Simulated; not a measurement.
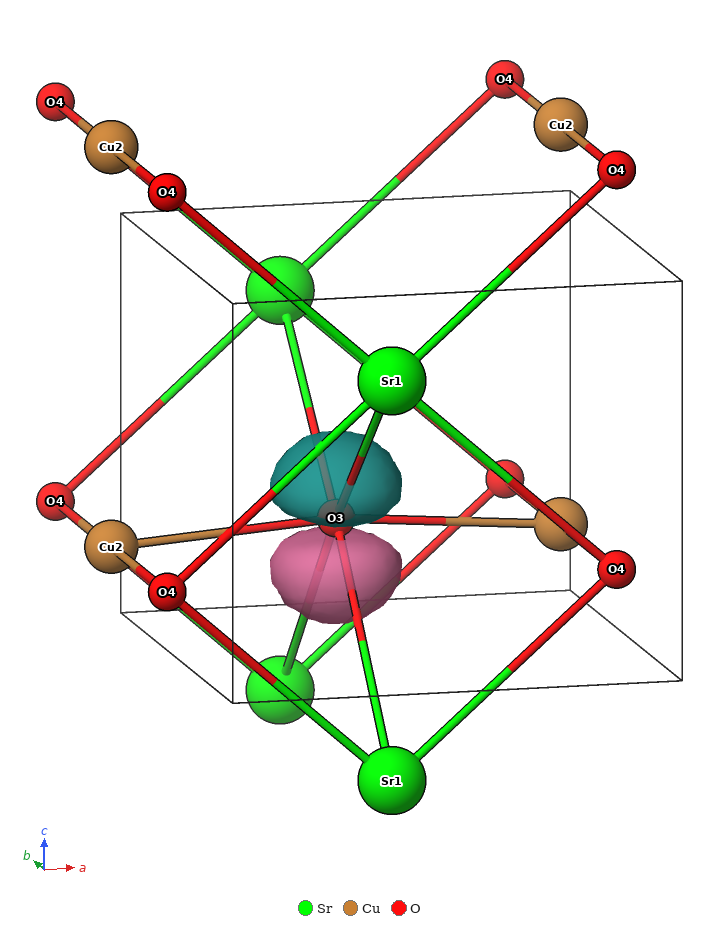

SrCuO₂: one atom of the 4-atom cell (and its periodic copies) was moved a little. Density after less density before, teal at +0.5 and pink at −0.5 e/Å³, seen slightly off an axis; cell a = 3.91 Å, b = 3.91 Å, c = 3.45 Å, α = 90.00°, β = 90.00°, γ = 90.00°. The lobes lie largely inside the PAW sphere, where the density is a smoothed one.

Space group P4/mmm; the calculation finds a residual pressure of about 5 GPa at this fixed cell. It comes out metallic: the primitive cell's electron count is odd and spin wasn't tried, so the real compound may order its spins or charges. Effective Hubbard U: 4.0 eV on Cu d. The cell comes from a database of computed structures, not from a measurement.

Computed with DFT PBE+U, scalar-relativistic, plane waves, PAW.

> Which atom moved, and which way?

O3 moved towards the teal lobe, upwards in the picture. In the run the shift was 0.15 Å along [0 0 1] in the axes of the cell drawn.

> How much does the computed force on the atom change?

The force on it changes by 0.35 eV/Å along the move, against it: a stiffness of about 2.3 eV/Å² for this sublattice shift.

Run times: 44 s (moved atom) and 28 s (base cell), on 1 thread of Arm Neoverse V2, with other jobs on the host.
